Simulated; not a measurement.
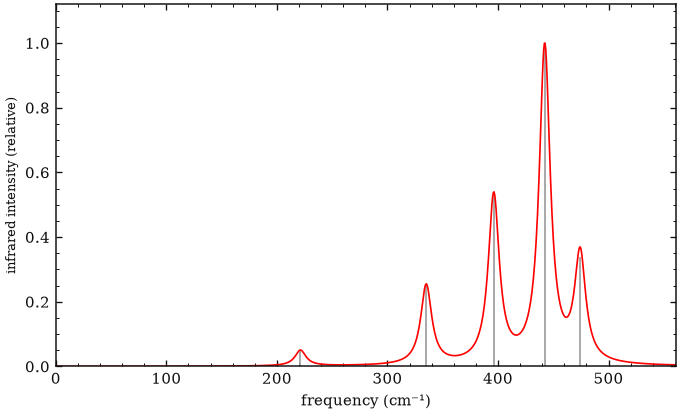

Plotted: infrared spectrum of the zone-centre phonons for MgO₂, space group Pa-3 (No. 205). Lines are broadened by Lorentzians of 12 cm⁻¹ full width; the spectrum is scaled to its strongest line. These are zero-field (TO) frequencies; inactive modes don't show.

Structure:
```cif
data_structure
_symmetry_space_group_name_H-M 'P 1'
_symmetry_Int_Tables_number 1
_cell_length_a 4.7736
_cell_length_b 4.7736
_cell_length_c 4.7736
_cell_angle_alpha 90.000
_cell_angle_beta 90.000
_cell_angle_gamma 90.000
_cell_volume 108.77
loop_
_atom_site_label
_atom_site_type_symbol
_atom_site_fract_x
_atom_site_fract_y
_atom_site_fract_z
_atom_site_occupancy
Mg1 Mg 0.00000 0.50000 0.50000 1
Mg2 Mg 0.50000 0.50000 0.00000 1
Mg3 Mg 0.50000 0.00000 0.50000 1
Mg4 Mg 0.00000 0.00000 0.00000 1
O1 O 0.41145 0.08855 0.91145 1
O2 O 0.08855 0.91145 0.41145 1
O3 O 0.91145 0.41145 0.08855 1
O4 O 0.58855 0.58855 0.58855 1
O5 O 0.41145 0.41145 0.41145 1
O6 O 0.08855 0.58855 0.91145 1
O7 O 0.91145 0.08855 0.58855 1
O8 O 0.58855 0.91145 0.08855 1
```

Calculation: infrared-active and silent optical phonons at the zone centre of an insulator with atoms at rest in the given cell, intensity summed over the level, zero macroscopic field, imaginary frequencies are negative; PAW. Level: LDA, no spin polarisation.

- wave cutoff: 420 eV
- k mesh: 6×6×6
- occupations: fixed
- pressure: 0 GPa

### Which are the strongest infrared lines?

The strongest infrared line is at 442.3 cm⁻¹, followed by 396.2 (53 % of it), 474.3 (34 % of it) and 335.1 (25 % of it).

The computed values:

```csv
frequency (cm⁻¹),degeneracy,infrared ((D/Å)²/amu)
219.6,2,0
221.3,3,1.89
236.4,1,0
335.1,3,9.56
382.6,1,0
396.2,3,20.1
416.0,3,0
442.3,3,38
442.8,2,0
457.4,2,0
472.4,3,0
474.3,3,12.9
919.3,3,0
931.1,1,0
```

The LDA phonon run behind this needed 3 min of wall time on 4 threads of Intel Xeon at 2.5 GHz (Skylake/Cascade Lake), with a peak memory of 2.6 GiB. Command: `dft run input.yaml --threads 4 --pin off --max-ram 12288MiB --backend cpu --events-out ev --progress --plain --runs-dir out`. The host was shared, and the program was a development build.
